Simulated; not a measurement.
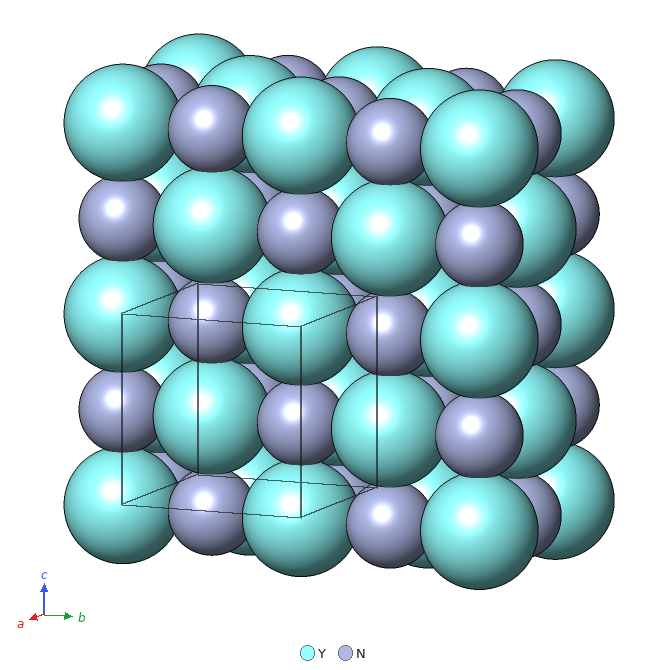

Structure drawing (space-filling), viewed slightly off an axis. One conventional unit cell is drawn solid; the view covers 1×2×2 cells.

Give a description of the structure.

Chemical formula YN. Its lattice is face-centred cubic, its space group Fm-3m (No. 225). In terms of structure types, this is rock salt (NaCl type). Content of the cell: 4 Y, 4 N (Z = 4). Around each Y lie six N in an octahedral arrangement. N is linked to six Y in an octahedral arrangement.

Origin of the cell: a structure based on an entry of the Crystallography Open Database. The cell was then strained or its atoms displaced on purpose. It went into a calculation with the program.

At this level of theory the cell isn't at rest (stretched, at -12 GPa), so its distances can differ from those at equilibrium, the more so the softer the solid.

The PBE single point behind this (2 atoms in its input) took 3.2 s of wall time on one thread of Intel Xeon Platinum 8375C (Ice Lake). The host was shared, and the program was a development build.
